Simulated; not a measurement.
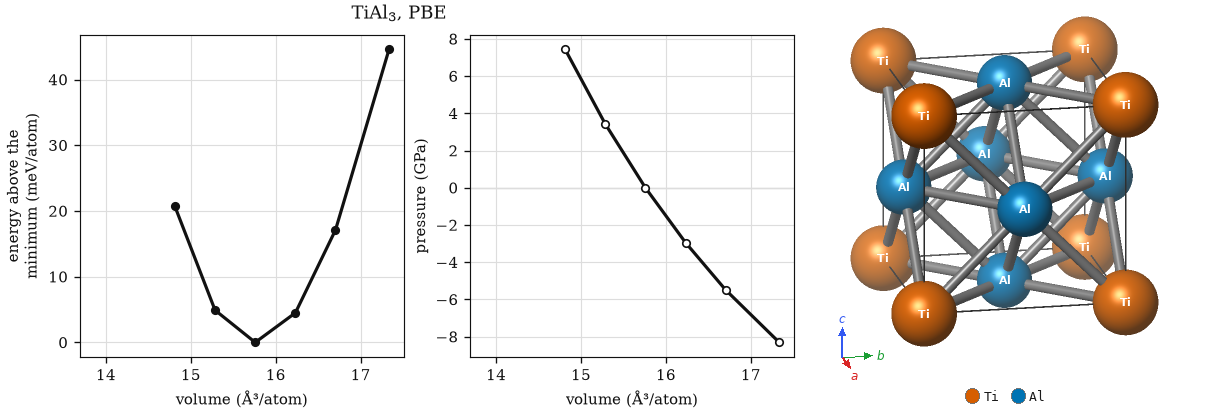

The figure shows the energy above the minimum and pressure against volume for TiAl₃, space group Pm-3m (No. 221). The conventional cell is drawn beside the plot.

Structure:
```
CELL_PARAMETERS angstrom
3.97973 0.00000 0.00000
0.00000 3.97973 0.00000
0.00000 0.00000 3.97973
ATOMIC_POSITIONS crystal
Ti 0.00000 0.00000 0.00000
Al 0.50000 0.50000 0.00000
Al 0.50000 0.00000 0.50000
Al 0.00000 0.50000 0.50000
```

How it was computed, with an electronic-structure code: third-order Birch-Murnaghan fit to density functional energies at scaled volumes of the given relaxed cell, shape and atoms relaxed at each volume (as far as symmetry leaves them free); energies count from the fitted minimum; plane waves with PAW datasets, Γ-centred k mesh. Level: PBE, no spin polarisation.

- wave cutoff: 420 eV
- k mesh: 10×10×10
- occupations: Gaussian
- smearing width: 0.1 eV

The points at volume 13.867 Å³/atom and 14.340 Å³/atom are left out of the plot. What values does the calculation give there?

```tsv
volume (Å³/atom)	energy above the minimum (meV/atom)	pressure (GPa)
13.867	92.8	17.55
14.340	49.3	12.11
```

Wall time of the runs with 4 atoms in the input, where recorded: PBE single point (7 runs), 2.2 to 3.2 s each; PBE cell relaxation, 11 s. They ran on one thread of Arm Neoverse V2. Each time covers all that its run computed. The hosts were shared with other jobs. The program was a development build.
